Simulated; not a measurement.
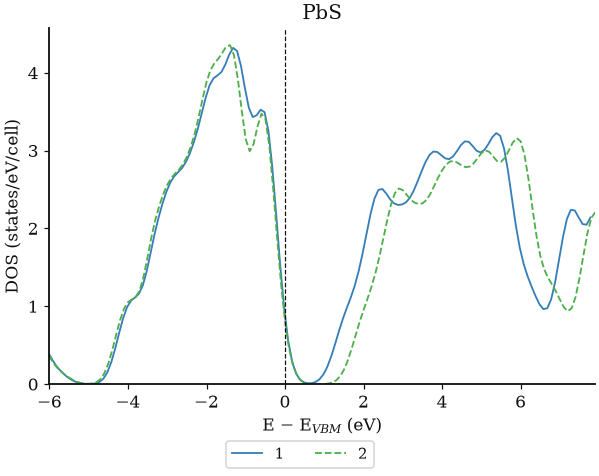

Total densities of states of PbS, space group Cmcm, 4 atoms in the primitive cell (a = 6.34 Å, b = 6.34 Å, c = 4.28 Å, α = 90.00°, β = 90.00°, γ = 141.71°), by two methods on the same cell. The DOS curves are built from the levels of the k mesh with Gaussians 0.55 eV wide, which also blur the band edges; ripples of that width can come from the mesh. Each is counted from its own valence-band top.

Q: Which curve is which? The methods: r2SCAN, LDA.

A: 1 is LDA; 2 is r2SCAN. LDA gives a gap of 1.10 eV and r2SCAN gives a gap of 1.51 eV.

Settings. LDA: all-electron LAPW, no spin polarisation, no spin-orbit coupling, 7×7×6 k mesh, Fermi-Dirac smearing of 0.05 eV. r2SCAN: all-electron LAPW, no spin polarisation, no spin-orbit coupling, 7×7×6 k mesh, Fermi-Dirac smearing of 0.05 eV.

Gaps are the smallest over all k points computed. Spin-orbit coupling is left out, which matters for Pb. The usual form of PbS is rocksalt.

Wall-clock times with 4 atoms in the input: LDA band structure, 31 s; r2SCAN band structure, 39 s. They ran on 2 threads of AMD EPYC 7R13 (Zen 3). Each time covers all that its run computed. The hosts were shared with other jobs. The program was a development build.
